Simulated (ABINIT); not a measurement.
# Run report: ScAl₃, geometry relaxation (part 3 of 3)

ScAl₃ (4 atoms in the cell); Kohn-Sham DFT of a periodic cell, LDA, JTH PAW LDA v2.0, no spin polarisation (ABINIT 10.8.3); cutoff 408.17 eV, 5×5×5 k-mesh, fermi-dirac of 0.05 eV. The structure derives from a Materials Project entry.

Geometry of the input (Å; fractional positions):
```
4.0878  0.0000  0.0000
0.0000  4.0878  0.0000
0.0000  0.0000  4.0878
Sc 0.0000  0.0000  0.0000
Al 0.5000  0.5000  0.0000
Al 0.0000  0.5000  0.5000
Al 0.5000  0.0000  0.5000
```

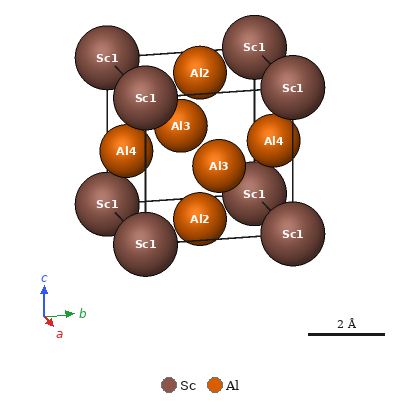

*The geometry at step 3 of the log (spheres-only view of the cell of the calculation, seen slightly off an axis; atoms are numbered from 1 in the order of the input).*

## Trajectory as extended XYZ, continued
```
4
Lattice="4.0285 0.0000 0.0000 0.0000 4.0285 0.0000 0.0000 0.0000 4.0285" Properties=species:S:1:pos:R:3:forces:R:3 step=2 energy=-1457.18494
Sc    0.0000    0.0000    0.0000    0.0000   0.0000   0.0000
Al    2.0143    2.0143    0.0000    0.0000   0.0000   0.0000
Al    0.0000    2.0143    2.0143    0.0000   0.0000   0.0000
Al    2.0143    0.0000    2.0143    0.0000   0.0000   0.0000
4
Lattice="4.0303 0.0000 0.0000 0.0000 4.0303 0.0000 0.0000 0.0000 4.0303" Properties=species:S:1:pos:R:3:forces:R:3 step=3 energy=-1457.18497
Sc    0.0000    0.0000    0.0000    0.0000   0.0000   0.0000
Al    2.0151    2.0151    0.0000    0.0000   0.0000   0.0000
Al    0.0000    2.0151    2.0151    0.0000   0.0000   0.0000
Al    2.0151    0.0000    2.0151    0.0000   0.0000   0.0000
```

## Results in brief

```json
{"quantity": "outcome", "value": "converged"}
{"quantity": "space group (tolerance 0.01 Å)", "value": "Pm-3m (221)"}
{"quantity": "electrons treated", "value": "20"}
{"quantity": "free energy", "value": "−1457.1850 eV"}
{"quantity": "Fermi energy", "value": "9.445 eV"}
{"quantity": "gap on the k-point mesh", "value": "none (metallic)"}
{"quantity": "pressure", "value": "−0.01 GPa"}
{"quantity": "final volume", "value": "65.46 Å³"}
{"quantity": "largest force (length of the vector) at the end", "value": "under 0.001 eV/Å"}
{"quantity": "final cell", "value": "a = 4.030 Å, b = 4.030 Å, c = 4.030 Å, α = 90.00°, β = 90.00°, γ = 90.00°"}
{"quantity": "hardware", "value": "1 thread of Arm Neoverse V1, 24 GiB of memory available, shared host"}
{"quantity": "wall time", "value": "28 s"}
{"quantity": "peak memory", "value": "0.09 GiB"}
```
